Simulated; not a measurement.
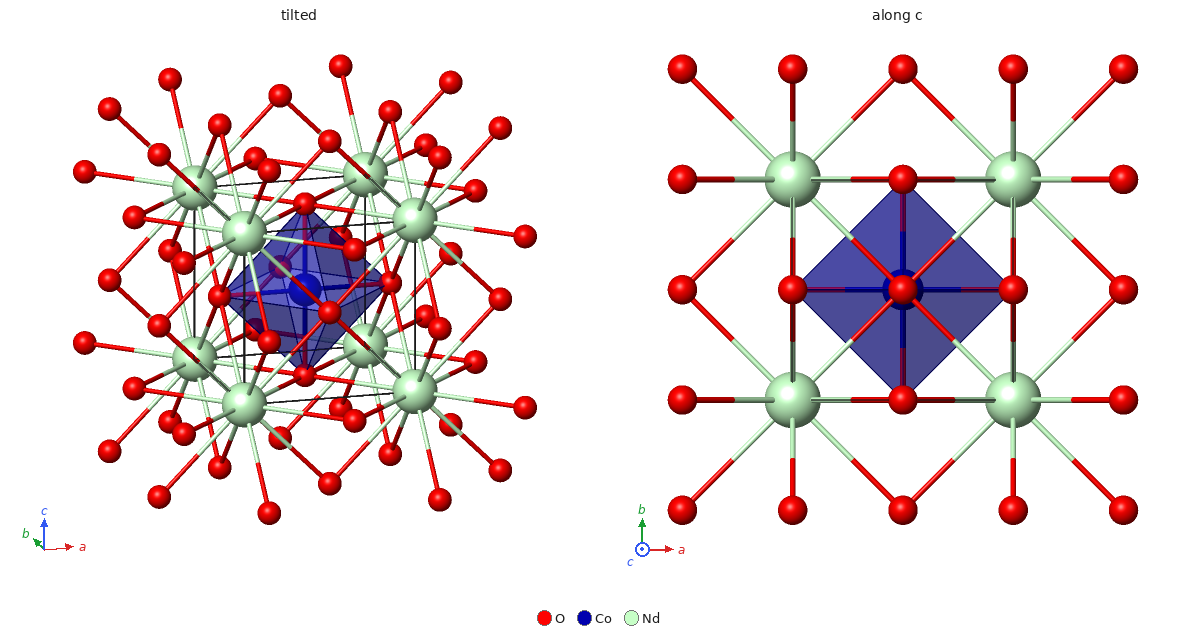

Drawn in the polyhedral manner and seen slightly off an axis and along the c axis. The parallelepiped is the conventional unit cell. Some atoms of the next cells are drawn as well. Cell: a = 3.776 Å, b = 3.776 Å, c = 3.776 Å, α = 90.00°, β = 90.00°, γ = 90.00°.

What structure is drawn here?

- The compound is NdCoO3.
- Space group Pm-3m (No. 221), lattice primitive cubic.
- The prototype is cubic perovskite.
- The cell has 5 atoms, namely 1 Nd, 1 Co, 3 O.
- The polyhedra are CoO6 octahedra; they share corners.
- The O atoms are each bonded to four Nd and two Co in a distorted octahedral arrangement (about 2.7 Å to Nd, 1.9 Å to Co). The coordination shell of Co holds six O in an octahedral arrangement at about 1.9 Å. Each Nd atom is coordinated by twelve O in a cuboctahedral arrangement at about 2.7 Å.
- The bonds build a three-dimensional framework.

The geometry is that of a structure as deposited in the Crystallography Open Database, scaled to 100.5 % of the listed volume, without relaxation. It was run through an electronic-structure code as a DFT input.

Timing: the run behind this (5 atoms in its input) took 2.2 min (wall time) on one thread (processor not recorded). The program was a development build.
